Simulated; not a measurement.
SnO2: molecular dynamics (part 4 of 5)

Continued. System: SnO2 (P1, 24 atoms in the cell). Method: DFT PBEsol, scalar-relativistic, plane waves, PAW, PAW set soft_1, no spin polarisation; cutoff 420 eV, 3×3×3 k-mesh, Fermi–Dirac smearing of 0.3 eV. The structure derives from a Materials Project entry. It belongs to a series of runs on one base structure; here: dynamics from the last frame of the run before.

Geometry of the input (Å; fractional positions):
```
0.0000  5.9366  5.4165
4.8880  0.0000  5.4165
4.8880  5.9366  0.0000
Sn 0.4784  0.2788  0.1884
Sn 0.4937  0.7107  0.2964
Sn 0.0258  0.2410  0.2861
Sn 0.4660  0.3350  0.6007
O  1.0498  0.0913  0.6102
O  0.7875  0.1715  0.1743
O  0.3507  0.2264  0.5125
O  0.3651  0.0468  0.2407
O  0.0736  0.5347  0.1497
O  0.1660  0.3045  0.9070
O  0.7257  0.4345  0.4199
O  0.5728  0.3544  0.7844
Sn 0.9255  0.8254  0.7344
Sn 0.1031  0.1439  0.7979
Sn 0.5645  0.6516  0.8203
Sn 0.9346  0.7761  0.2883
O  0.4191  0.5731  0.1846
O  0.2797  0.6584  0.6341
O  0.8181  0.7948  0.0540
O  0.9080  0.5780  0.6695
O  0.6610  0.9717  0.7795
O  0.6187  0.7981  0.4817
O  0.2462  0.8238  0.9119
O  0.0207  0.9168  0.3934
```

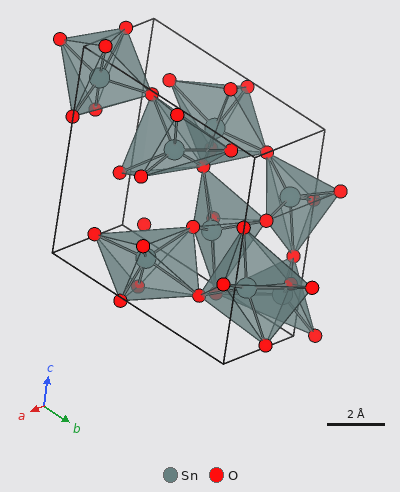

Figure 1. The geometry at step 101 of the log (polyhedral view of the reduced cell, seen slightly off an axis; polyhedra are completed across the faces of the cell).

Trajectory as extended XYZ, continued:
```
24
Lattice="0.0000 5.9366 5.4165 4.8880 0.0000 5.4165 4.8880 5.9366 0.0000" Properties=species:S:1:pos:R:3:forces:R:3 step=74 time_fs=74.0 energy=-56560.35914 temperature=2079.6
Sn    2.1836    4.2551    3.9801    2.1257  -2.8334  -0.1822
Sn    5.1008    4.4517    6.8217   -2.4810   2.7135  -1.1233
Sn    2.7422    1.9952    1.3432    2.1766  -2.6993   0.1255
Sn    5.2133    6.7981    3.8820    0.1086  -4.6632   1.0571
O     3.7389    9.4488    5.9831    0.2863   2.0808  -1.0428
O     1.2517    5.4653    5.0798   -0.6339   1.3754   2.0147
O     4.0165    4.7537    3.3898    0.8428   1.8037  -0.9343
O     1.3944    3.0578    2.3381   -1.6137   2.4607   0.6277
O     3.5898    2.3701    3.2400    0.4588  -1.0280   0.2009
O     6.6626    6.3208    2.3936   -2.1870  -0.5559  -0.4953
O     4.1498    6.6067    6.0066   -0.8342  -0.7514   0.2568
O     5.8525    8.0240    5.0356    3.7523   5.0634   3.4942
Sn    7.5111    9.9079    9.4019    0.6698   3.0523   2.0939
Sn    4.9044    5.2230    1.3221   -1.0461  -1.2370  -0.0804
Sn    7.0733    7.9320    7.0135    1.3187  -2.1144  -3.4236
Sn    5.1366    7.2703    9.4404   -2.9100  -2.0644   0.5703
O     3.1735    3.6085    6.2223    1.5762   0.2570  -0.8572
O     6.1976    5.3135    5.0759    0.1190  -1.8239   0.2417
O     4.2752    5.0378    8.8583   -0.4252  -1.9249  -2.2677
O     6.1525    9.4153    7.9698   -0.3810  -0.1441  -0.1743
O     8.7587    7.3603    8.1393   -2.0865   2.0094  -1.7547
O     6.3315    6.2573    8.1050   -0.2033   0.7204  -1.3866
O     8.5408    6.3165    5.4301    1.4124   1.5084   1.4637
O     6.4642    2.5188    4.9225   -0.0451  -1.2051   1.5758
24
Lattice="0.0000 5.9366 5.4165 4.8880 0.0000 5.4165 4.8880 5.9366 0.0000" Properties=species:S:1:pos:R:3:forces:R:3 step=80 time_fs=80.0 energy=-56561.17410 temperature=2313.6
Sn    2.2324    4.2747    3.9712    2.0581  -2.5611  -0.2493
Sn    5.1113    4.4658    6.8461   -2.0299   2.1944  -0.8398
Sn    2.7724    1.9826    1.3238    1.7529  -1.7166  -0.1943
Sn    5.2248    6.8124    3.8697    0.4714  -3.0815   1.3637
O     3.6958    9.4691    5.8962    0.2906   1.6954  -0.4757
O     1.3856    5.4462    5.1559   -1.2008   1.2674   1.8503
O     4.0636    4.8401    3.3616    0.7740   1.4723  -0.9349
O     1.4710    3.0575    2.4279   -1.9843   2.7574  -0.1515
O     3.5939    2.3199    3.2324    0.5237  -0.4255   0.2150
O     6.7069    6.4264    2.3084   -2.9612  -1.6814   0.6211
O     4.1602    6.6104    6.0055   -0.4228  -1.0414  -0.0769
O     5.8541    8.0353    5.1320    2.9200   3.2196   2.0966
Sn    7.5123    9.9043    9.3940    0.9671   2.5862   2.2304
Sn    4.9113    5.1633    1.3227   -0.2420  -1.0246  -0.4537
Sn    7.0923    7.9056    7.0403    0.4829  -1.1901  -3.2798
Sn    5.1119    7.2777    9.4667   -2.4042  -2.7247   0.0753
O     3.1618    3.6269    6.2121    1.4838  -0.0669  -0.5943
O     6.2898    5.3076    5.0694   -0.3784  -1.2632   0.1191
O     4.3210    4.9611    8.7972   -0.8326  -1.6720  -1.5059
O     6.0936    9.3645    8.0745    0.0188  -0.3443  -1.4714
O     8.7503    7.4268    8.0948   -0.8504   1.6036  -0.5415
O     6.3014    6.1808    8.1136    0.0448   1.0255  -1.3363
O     8.7026    6.3165    5.4264    0.5963   1.3653   1.2162
O     6.4663    2.4448    4.8787    0.9223  -0.3938   2.3175
24
Lattice="0.0000 5.9366 5.4165 4.8880 0.0000 5.4165 4.8880 5.9366 0.0000" Properties=species:S:1:pos:R:3:forces:R:3 step=85 time_fs=85.0 energy=-56561.93608 temperature=2165.0
Sn    2.2652    4.2881    3.9576    1.8005  -1.3143   0.7804
Sn    5.1174    4.4857    6.8686   -1.7842   1.7617  -1.1056
Sn    2.8015    1.9609    1.3067    1.0117   0.2049  -0.0303
Sn    5.2408    6.8120    3.8617    0.6538  -1.0669   2.1021
O     3.6988    9.5087    5.8358    0.0273   0.9928   0.2448
O     1.4610    5.4445    5.2474   -0.7368   0.4261   0.6230
O     4.1142    4.9327    3.2965    0.3045   1.0259  -0.5196
O     1.4951    3.1024    2.5092   -1.5016   1.7846  -1.1821
O     3.6065    2.2913    3.2581   -0.1617   0.2540  -0.3714
O     6.7188    6.4784    2.2513   -3.4936  -2.2168   1.5797
O     4.1229    6.6299    6.0093    0.5730  -1.6027  -0.7520
O     5.8919    8.0821    5.2637    1.8497   1.1215   0.1458
Sn    7.5126    9.9003    9.3898    1.0235   2.0218   1.7694
Sn    4.9161    5.1164    1.3271    0.4119  -0.9877  -0.8208
Sn    7.1121    7.8896    7.0551   -0.5975  -0.6039  -3.6303
Sn    5.0742    7.2833    9.4900   -0.5273  -2.6505  -0.1629
O     3.1826    3.6366    6.2037    1.6114  -0.0591  -0.5828
O     6.3537    5.2950    5.0494   -0.8460  -0.6004   0.1678
O     4.3412    4.8948    8.7266   -1.4850  -1.2339  -0.2742
O     6.0627    9.3270    8.0986    0.3231  -0.2185  -1.5683
O     8.7269    7.4855    8.0351    0.9925   0.9893   1.1067
O     6.2672    6.1028    8.0790    0.2793   1.2728  -0.8851
O     8.8623    6.3610    5.4589   -0.6703   0.8986   1.2766
O     6.5097    2.3879    4.8713    0.9416  -0.1995   2.0888
24
Lattice="0.0000 5.9366 5.4165 4.8880 0.0000 5.4165 4.8880 5.9366 0.0000" Properties=species:S:1:pos:R:3:forces:R:3 step=90 time_fs=90.0 energy=-56561.92546 temperature=2300.8
Sn    2.3023    4.2899    3.9437    1.8159   0.1147   2.2128
Sn    5.1246    4.4992    6.8792   -1.6217   1.3919  -1.5460
Sn    2.8411    1.9376    1.2862    0.0629   1.9412   0.4055
Sn    5.2551    6.7949    3.8581    0.6559   0.2246   2.2564
O     3.7008    9.5574    5.7899    0.0049   0.4210   0.9204
O     1.5296    5.4363    5.3315   -0.5267  -0.2235  -0.4571
O     4.1585    5.0504    3.2342   -0.3611   0.2200   0.0449
O     1.4788    3.1823    2.5878   -0.9982   0.2012  -2.3602
O     3.6199    2.2753    3.2773   -0.9390   0.9083  -0.9170
O     6.7016    6.5353    2.2050   -3.7525  -2.4734   2.3254
O     4.0732    6.6329    5.9878    1.9102  -2.4252  -1.4579
O     5.9336    8.1277    5.3775    1.0946   0.0547  -1.0334
Sn    7.5162    9.8952    9.3940    0.8842   1.1885   0.9491
Sn    4.9201    5.0770    1.3282    1.1427  -1.0004  -1.2564
Sn    7.1223    7.8720    7.0475   -1.1840  -0.1597  -3.3973
Sn    5.0390    7.2794    9.5142    1.6500  -2.2198  -0.1848
O     3.2179    3.6504    6.2023    1.7378  -0.0288  -0.7771
O     6.3865    5.2692    5.0166   -1.2263   0.0554   0.3853
O     4.3342    4.8413    8.6656   -2.0515  -0.5743   1.0099
O     6.0370    9.3233    8.0858    0.7344  -0.2811  -1.1170
O     8.7228    7.5445    7.9853    2.0657   0.7508   2.1654
O     6.2577    6.0450    8.0359    0.3863   1.4908  -0.4398
O     8.9700    6.4165    5.5282   -1.5371   0.5020   1.3222
O     6.5979    2.3155    4.8974    0.0526  -0.0789   0.9468
24
Lattice="0.0000 5.9366 5.4165 4.8880 0.0000 5.4165 4.8880 5.9366 0.0000" Properties=species:S:1:pos:R:3:forces:R:3 step=96 time_fs=96.0 energy=-56562.33246 temperature=2206.0
Sn    2.3620    4.2970    3.9341    1.6128   0.5664   2.7108
Sn    5.1222    4.5099    6.8772   -1.6374   1.3197  -1.2722
Sn    2.8970    1.9115    1.2525   -1.1527   1.5815   1.6293
Sn    5.2713    6.7685    3.8668    0.9008   1.5325   2.3239
O     3.7089    9.6317    5.7496   -0.0022  -0.6576   1.7109
O     1.5627    5.3747    5.4209   -0.3156  -0.3687  -1.2793
O     4.2216    5.1894    3.1872   -1.5941  -1.2486   0.5164
O     1.4215    3.2677    2.6139   -0.0911  -0.8814  -2.3680
O     3.6381    2.3035    3.2701   -1.1765   0.9284  -1.1838
O     6.5953    6.5492    2.2158   -2.1496  -1.2086   1.5583
O     4.0766    6.5946    5.9474    2.2835  -2.6360  -1.5149
O     5.9960    8.1550    5.4593    0.1964  -0.2858  -2.1320
Sn    7.5143    9.8937    9.4206    0.4994  -0.2274  -0.2411
Sn    4.9263    5.0274    1.3314    1.7678  -0.5410  -1.6295
Sn    7.1297    7.8594    7.0231   -0.1751  -0.1486  -2.0241
Sn    5.0128    7.2674    9.5502    2.4265  -1.7862  -0.2618
O     3.3278    3.6504    6.1456    1.4692  -0.0711  -1.0247
O     6.4239    5.2187    4.9965   -2.0967   1.0476   1.0312
O     4.2615    4.7536    8.6528   -1.2891   0.4431   0.7624
O     6.0297    9.3291    8.0565    1.0354  -0.4075  -0.6068
O     8.7550    7.6241    7.9557    1.6341   0.8853   2.3625
O     6.2687    5.9823    8.0149    0.2228   1.7105  -0.0651
O     9.0076    6.4781    5.6108   -1.6285   0.1726   1.2128
O     6.6932    2.2239    4.9295   -0.7401   0.2811  -0.2154
24
Lattice="0.0000 5.9366 5.4165 4.8880 0.0000 5.4165 4.8880 5.9366 0.0000" Properties=species:S:1:pos:R:3:forces:R:3 step=101 time_fs=101.0 energy=-56562.59860 temperature=2355.0
Sn    2.4124    4.2974    3.9337    1.1293   0.2835   2.1455
Sn    5.1183    4.5328    6.8682   -1.5182   1.6268  -0.7477
Sn    2.9382    1.9005    1.2312   -1.0594   0.0909   1.9654
Sn    5.2870    6.7546    3.8832    1.0488   2.7302   3.0354
O     3.7157    9.6664    5.7403   -0.0644  -1.3533   2.0159
O     1.5775    5.3003    5.4792   -0.0011  -0.2356  -1.7698
O     4.2647    5.3015    3.1636   -2.9617  -3.0997   0.1971
O     1.3812    3.3171    2.5745    0.8438  -0.9821  -1.4281
O     3.6004    2.3401    3.2496   -0.4452   0.2975  -0.7386
O     6.4557    6.5313    2.2559    0.0677  -0.3044   0.1207
O     4.1215    6.5160    5.8824    1.1695  -1.3549  -0.5568
O     6.0614    8.1657    5.4828   -0.6249  -0.1875  -3.0623
Sn    7.5048    9.8925    9.4469   -0.9285  -1.2257  -0.2215
Sn    4.9378    4.9874    1.3233    1.9371  -0.1767  -0.9085
Sn    7.1381    7.8563    7.0015    1.1417  -0.3830  -0.5078
Sn    4.9966    7.2584    9.5742    1.9396  -1.2402  -0.2784
O     3.4402    3.6663    6.1050    0.8350  -0.4032  -1.2977
O     6.4134    5.2020    5.0160   -2.0820   1.0350   1.1475
O     4.1802    4.6698    8.6832    0.7485   1.6008  -0.6538
O     6.0221    9.3143    8.0493    1.0449  -0.4554  -0.3089
O     8.7836    7.6856    7.9517    0.8501   1.0996   2.1986
O     6.3135    5.9648    7.9928   -0.3312   1.6462   0.2415
O     9.0233    6.5068    5.6914   -1.4494   0.4194   0.3941
O     6.7629    2.1481    4.9550   -1.2899   0.5717  -0.9818
24
Lattice="0.0000 5.9366 5.4165 4.8880 0.0000 5.4165 4.8880 5.9366 0.0000" Properties=species:S:1:pos:R:3:forces:R:3 step=106 time_fs=106.0 energy=-56562.39111 temperature=2374.2
Sn    2.4576    4.2858    3.9473    0.7130  -0.0071   1.3433
Sn    5.1165    4.5528    6.8465   -0.9242   2.1487  -0.2069
Sn    2.9690    1.8917    1.2246   -1.0552  -0.6571   1.6347
Sn    5.3025    6.7456    3.8979    0.9328   3.4360   3.8475
O     3.6949    9.6659    5.7730    0.0099  -1.4028   1.9398
O     1.6047    5.2275    5.5392    0.2799  -0.0453  -2.3747
O     4.2543    5.3808    3.1566   -3.8890  -4.4294  -0.5171
O     1.3311    3.3281    2.5281    1.6643  -0.6495  -0.3997
O     3.5401    2.3710    3.2202    0.3386  -0.2905  -0.1855
O     6.3097    6.4956    2.2526    1.9073   0.1360  -0.8815
O     4.1599    6.4399    5.8435    0.3529  -0.1827   0.1806
O     6.1235    8.1742    5.4788   -1.4979  -0.0089  -4.1242
Sn    7.5064    9.8816    9.4768   -3.5432  -2.1362   0.8183
Sn    4.9670    4.9535    1.3108    1.1271   0.3230   0.2866
Sn    7.1562    7.8729    6.9704    2.7281  -0.9646   1.1269
Sn    4.9879    7.2431    9.5879    1.1300  -0.8927  -0.0103
O     3.5616    3.6893    6.0225   -0.1736  -1.0799  -1.5836
O     6.3621    5.1961    5.0338   -1.2949   0.4075   0.7784
O     4.0919    4.6055    8.6985    3.4089   2.9328  -2.2806
O     6.0309    9.2892    8.0231    0.8285  -0.1869   0.0374
O     8.8341    7.7678    7.9663   -0.1707   1.2202   1.8421
O     6.3388    5.9977    7.9713   -0.7699   1.3026   0.4521
O     8.9890    6.5678    5.7961   -0.7412   0.2424  -0.6990
O     6.8217    2.0659    4.9319   -1.3615   0.7844  -1.0247
24
Lattice="0.0000 5.9366 5.4165 4.8880 0.0000 5.4165 4.8880 5.9366 0.0000" Properties=species:S:1:pos:R:3:forces:R:3 step=112 time_fs=112.0 energy=-56562.32886 temperature=2434.7
Sn    2.5006    4.2899    3.9650    0.5775  -0.5262   0.2083
Sn    5.1069    4.5744    6.8061    0.2620   2.3395   0.8301
Sn    2.9995    1.8801    1.2226   -1.4033  -1.0093   1.2582
Sn    5.3123    6.7434    3.9176    0.0428   3.0374   3.8497
O     3.6435    9.6500    5.8709    0.1556  -0.8092   1.0234
O     1.6852    5.1504    5.5918   -0.1495   0.2766  -2.2530
O     4.1802    5.4291    3.1355   -3.6182  -4.1379  -0.5290
O     1.2650    3.2756    2.4677    2.0613   0.2919   0.1594
O     3.4690    2.4254    3.1953    1.1457  -0.9562   0.1563
O     6.1598    6.4446    2.2460    3.3289   0.3184  -1.7096
O     4.1740    6.3757    5.7847   -0.2849   0.7457   0.8438
O     6.1539    8.1573    5.4018   -1.2782   0.0782  -3.4584
Sn    7.4976    9.8662    9.5194   -3.7192  -2.0358   1.1252
Sn    5.0064    4.9107    1.2909    0.1457   1.1050   1.2572
Sn    7.1681    7.9160    6.9426    3.0916  -1.3729   0.9978
Sn    4.9910    7.2206    9.5947    0.2382  -0.4202   0.1276
O     3.6958    3.6964    5.8974   -1.4681  -1.9715  -1.9750
O     6.2968    5.1913    5.0652   -0.2390  -0.2029   0.1137
O     4.0441    4.5944    8.6859    3.5649   3.2277  -2.3038
O     6.0527    9.2915    7.9931    0.4601   0.0946   0.1272
O     8.8670    7.8870    7.9909   -0.8127   0.9756   1.7217
O     6.3302    6.0680    7.9573   -1.0234   0.9074   0.4700
O     8.9303    6.6724    5.9021    0.2149  -0.6131  -1.5183
O     6.8845    2.0223    4.8741   -1.2927   0.6573  -0.5223
24
Lattice="0.0000 5.9366 5.4165 4.8880 0.0000 5.4165 4.8880 5.9366 0.0000" Properties=species:S:1:pos:R:3:forces:R:3 step=117 time_fs=117.0 energy=-56562.65561 temperature=2170.7
Sn    2.5300    4.3133    3.9828    0.8352  -1.2917  -0.9273
Sn    5.1065    4.5973    6.7809    0.0976   1.6856   1.0477
Sn    3.0192    1.8676    1.2178   -1.8744  -1.4855   1.3599
Sn    5.3273    6.7538    3.9318   -0.9194   1.6697   1.8542
O     3.5770    9.6329    5.9881    0.5615   0.2379  -0.1799
O     1.7736    5.1057    5.5958   -1.3708   0.5912  -1.1207
O     4.0861    5.4156    3.1098   -1.7349  -2.3337  -0.1870
O     1.2441    3.2510    2.4207    1.9976   0.7410   0.1520
O     3.4068    2.4782    3.1927    1.6751  -1.5888   0.1234
O     6.1292    6.4109    2.2042    2.8713   0.3712  -0.7558
O     4.1782    6.3354    5.7605   -0.5834   1.2082   1.0684
O     6.1598    8.1258    5.3039   -0.6845   0.3063  -1.9819
Sn    7.4974    9.8555    9.5533   -1.7040  -1.0221   0.1506
Sn    5.0396    4.8762    1.2677   -0.1386   1.5201   1.7409
Sn    7.1722    7.9517    6.9192    3.0315  -1.5082   0.4078
Sn    4.9941    7.2121    9.5933   -0.2940   0.0516   0.1896
O     3.7549    3.6648    5.8022   -1.3858  -1.9987  -1.6298
O     6.2226    5.1584    5.0871    0.7791  -0.3137  -0.6877
O     4.0671    4.6007    8.6190    1.1980   2.4800  -0.3905
O     6.0688    9.2832    8.0141    0.1969   0.3168  -0.2972
O     8.9010    8.0013    8.0173   -1.1220   0.4149   1.6665
O     6.2990    6.1450    7.9711   -1.0107   0.7688   0.2704
O     8.8732    6.7279    5.9821    0.7696  -1.1034  -2.0416
O     6.9323    2.0187    4.8102   -1.1906   0.2825   0.1679
24
Lattice="0.0000 5.9366 5.4165 4.8880 0.0000 5.4165 4.8880 5.9366 0.0000" Properties=species:S:1:pos:R:3:forces:R:3 step=122 time_fs=122.0 energy=-56562.42378 temperature=2715.3
Sn    2.5639    4.3393    3.9988    0.6954  -2.4951  -1.8570
Sn    5.1061    4.6306    6.7611   -0.2990   0.6008   0.5064
Sn    3.0307    1.8581    1.2244   -2.4703  -2.1099   1.4974
Sn    5.3337    6.7810    3.9467   -1.8511  -0.0047  -0.7120
O     3.5159    9.6140    6.0838    1.2496   1.4454  -1.0984
O     1.8572    5.1135    5.5733   -2.7488   0.8152   0.3444
O     3.9654    5.3938    3.0714    0.7293  -0.4306  -0.4065
O     1.2544    3.2500    2.3589    1.8802   0.7733   0.0069
O     3.3863    2.5208    3.2076    1.9831  -2.1659  -0.1803
O     6.1629    6.4186    2.1469    1.6961   0.2230   0.5336
O     4.1795    6.2896    5.7858   -0.6551   1.7663   0.8105
O     6.1492    8.0993    5.1592    0.4088   1.1654   0.4496
Sn    7.5004    9.8432    9.5768    0.5840  -0.1722  -1.1173
Sn    5.0821    4.8477    1.2612   -0.3324   1.8082   1.7810
Sn    7.1695    7.9805    6.8910    2.9713  -1.7703  -0.4421
Sn    5.0002    7.2058    9.5935   -0.5510   0.4338   0.1338
O     3.7907    3.6173    5.6894   -0.7719  -1.6032  -0.6597
O     6.1665    5.1222    5.0746    1.3970  -0.1141  -1.2910
O     4.1557    4.6310    8.5305   -1.5610   1.7250   2.1669
O     6.1128    9.2775    8.0353   -0.3179   0.7511  -0.8591
O     8.8952    8.0940    8.0797   -1.1687  -0.0030   1.4736
O     6.2437    6.2293    8.0009   -0.7668   0.8246  -0.1504
O     8.8356    6.7700    6.0053    0.9872  -1.4247  -2.0151
O     6.9811    2.0007    4.7201   -1.0879  -0.0387   1.0849
24
Lattice="0.0000 5.9366 5.4165 4.8880 0.0000 5.4165 4.8880 5.9366 0.0000" Properties=species:S:1:pos:R:3:forces:R:3 step=128 time_fs=128.0 energy=-56561.09759 temperature=2456.6
Sn    2.6155    4.3663    4.0082   -0.5381  -3.7279  -1.4151
Sn    5.1049    4.6906    6.7317   -0.0192  -0.9788  -0.5159
Sn    3.0377    1.8569    1.2456   -2.9453  -2.0765   1.7072
Sn    5.3407    6.8106    3.9619   -3.2144  -2.5001  -3.7902
O     3.4492    9.6509    6.1731    1.5284   1.3996  -1.8055
O     1.8953    5.1390    5.5672   -2.9337   0.4791   0.3073
O     3.8336    5.3707    3.0020    3.0297   1.4855  -1.3278
O     1.3004    3.2816    2.2637    1.7441   0.4481  -0.0443
O     3.4491    2.5322    3.2552    1.7804  -2.6355  -1.0209
O     6.2015    6.3997    2.0615    0.7554   0.5968   1.9729
O     4.1604    6.2454    5.8414   -0.6201   2.5546  -0.0324
O     6.1468    8.0755    5.0111    1.8419   3.1051   3.1707
Sn    7.5293    9.8284    9.5977    1.3683  -0.5685  -1.7998
Sn    5.1332    4.8072    1.2496   -0.7306   1.9596   1.9284
Sn    7.1868    8.0125    6.8566    3.1745  -2.0097  -0.8770
Sn    5.0194    7.1932    9.5946   -0.9634   0.9099   0.3122
O     3.8097    3.5525    5.5405    0.0454  -0.8354   0.9869
O     6.1180    5.0786    5.0084    1.4811   0.2051  -1.3635
O     4.2741    4.6569    8.4561   -3.3192   1.3093   4.2764
O     6.1637    9.2786    8.0202   -0.6804   1.1667  -0.9771
O     8.8604    8.1671    8.1623   -1.0455  -0.2611   1.2211
O     6.1305    6.3112    8.0505   -0.0181   0.8603  -0.9586
O     8.8334    6.8009    5.9579    0.8887  -1.5828  -1.6652
O     6.9828    1.9232    4.6564   -0.6099   0.6966   1.7103
```

Run time: the PBEsol dynamics run behind this (24 atoms in its input) needed 48 min on 4 threads of Arm Neoverse V1, with a peak memory of 1.7 GiB. Launch command: `dft run input.yaml --threads 4 --pin off --max-ram 10240MiB --backend cpu --events-out ev --progress --plain --runs-dir out`. The host was shared, so the time is rough. The program was a development build.
